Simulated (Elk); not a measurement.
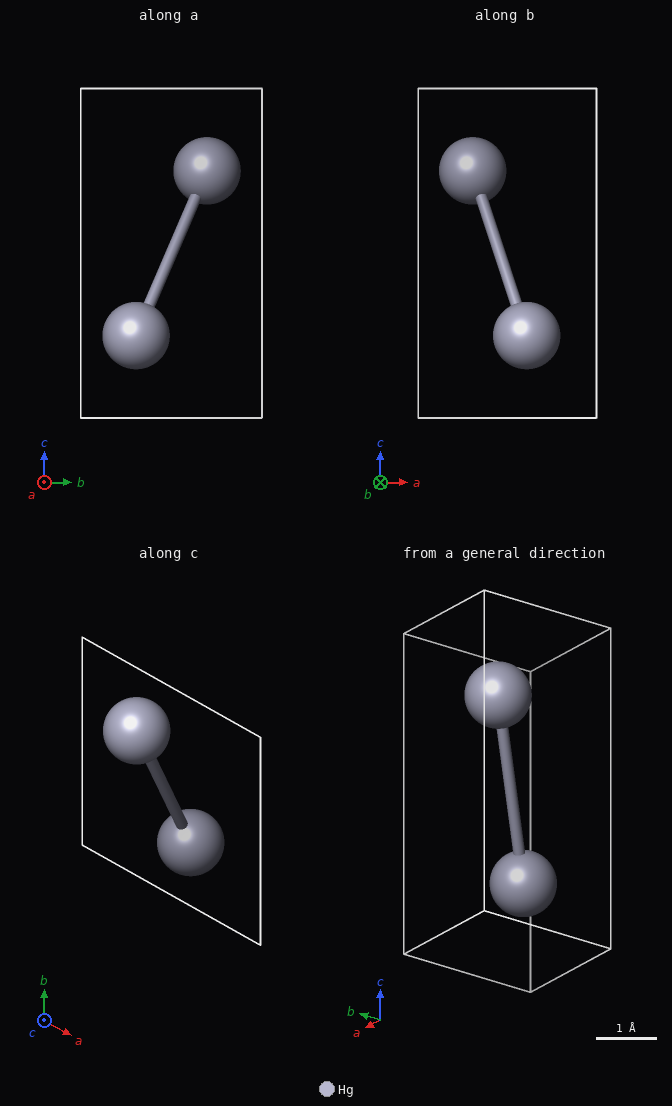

Shown here is a ball-and-stick view of the crystal, taken along the a axis, along the b axis, along the c axis and from a general direction. The wireframe shows the unit cell.

Cell parameters: a = 3.41 Å, b = 3.47 Å, c = 5.50 Å, α = 90.00°, β = 90.00°, γ = 119.34°.

The bonds drawn are Hg–Hg up to 3.80 Å (cut-off distances).

The composition is Hg.

> Describe the connectivity.

The bonds build a three-dimensional framework.

> If the small displacements are ignored, what structure is it?

Strictly the space group is P2_1/m (No. 11, within 0.01 Å). It is a distorted form of a primitive hexagonal structure, space group P6_3/mmc (No. 194) within 0.45 Å: hexagonal close-packed (Mg type).

Its origin is a structure listed in the Materials Project. Earlier steps of the study may have refined or changed the cell and positions. A calculation with Elk used it as input.

The Elk run behind this (2 atoms in its input) took 3.2 min of wall time on one thread (processor not recorded). Launch command: `OMP_NUM_THREADS=1 elk`.
